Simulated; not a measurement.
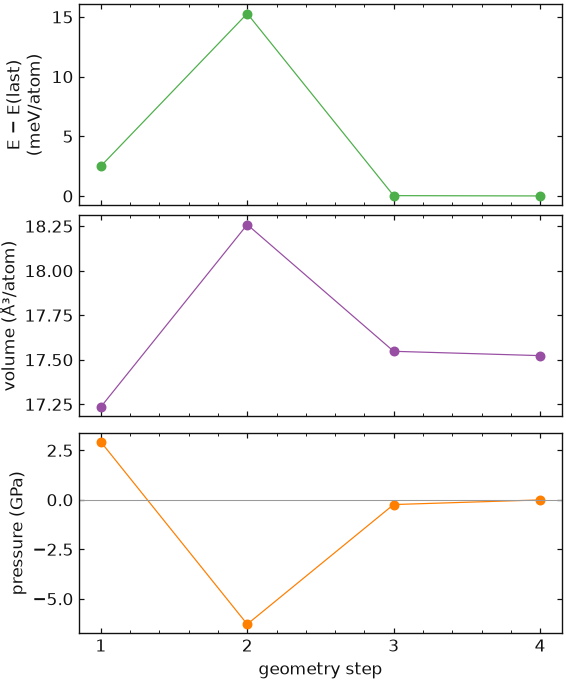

History of a geometry optimisation. YPt$_{3}$ (Pm-3m, 4 atoms in the cell); the program, DFT PBE, scalar-relativistic, plane waves, PAW; cutoff 420 eV, 12×12×12 k-mesh, Gaussian smearing of 0.1 eV. Atoms and cell relax. A closing SCF on a freshly chosen basis isn't drawn.

The optimisation met its thresholds at geometry 4, counting the start as the first. The energy fell by about 2.5 meV/atom from the first step to the last. Step 2 went uphill and was rejected by the line search. All forces vanish by symmetry, so only the cell moves. The volume grows from 17.23 to 17.52 Å³ per atom (+1.7 %), overshooting to 18.26 at step 2, as the pressure goes from 2.9 GPa to about 0 GPa.

Run time: the PBE cell relaxation behind this (4 atoms in its input) took 68 s of wall time on one thread of Intel Xeon Platinum 8375C (Ice Lake), with a peak memory of 0.52 GiB. The host was shared, and the program was a development build.
